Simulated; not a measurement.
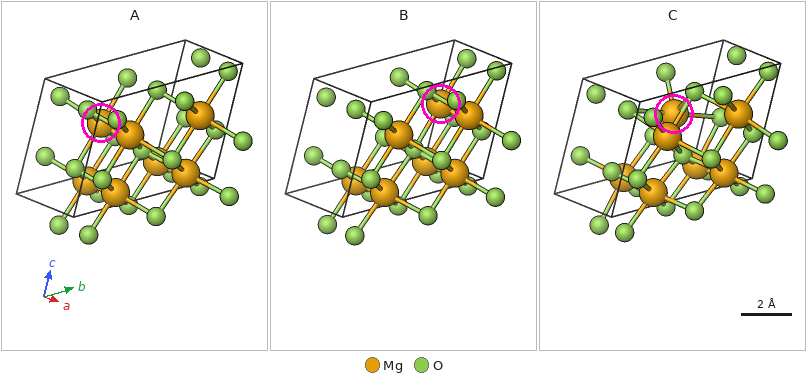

3 geometries from a converged minimum-energy path of a defect cell of composition Mg$_{7}$O$_{8}$ with a Mg vacancy (15 atoms in the cell), shuffled. Style: ball-and-stick. Shown: the reduced simulation cell (origin moved), slightly off an axis. The moving atom is ringed, with any periodic copies. Lengths and directions refer to the drawn axes. Bonds to atoms that aren't drawn are left out.

Theory: DFT PBE, scalar-relativistic, plane waves, PAW. Settings: plane-wave cutoff 420 eV; k-point mesh 4 × 4 × 4; Gaussian smearing 0.05 eV; 5 movable images; climbing image; force threshold 0.05 eV/Å; iteration limit 60.

Which frame is the top of the path?

C. In order along the path, whose images run from 0 to 6: B (image 0, 0.00 eV), C (image 3, +1.84 eV), A (image 6, 0.00 eV). It is a vacancy jump: a nearby atom moves into the empty site and leaves its own site empty. A Mg atom travels furthest, 3.01 Å from end to end, along −b, on a straight line. At the highest image its nearest neighbour (O) is 1.79 Å away, against 2.13 Å at the start, and the surrounding atoms stand up to 0.23 Å off the mean of their end positions.

Limits of the set-up: the periodic images lie only 6.0 Å apart, so the values are limited by the cell's size.

The run took 5.7 min on 4 threads of Arm Neoverse V2, on a shared host, peak memory 1.9 GiB.
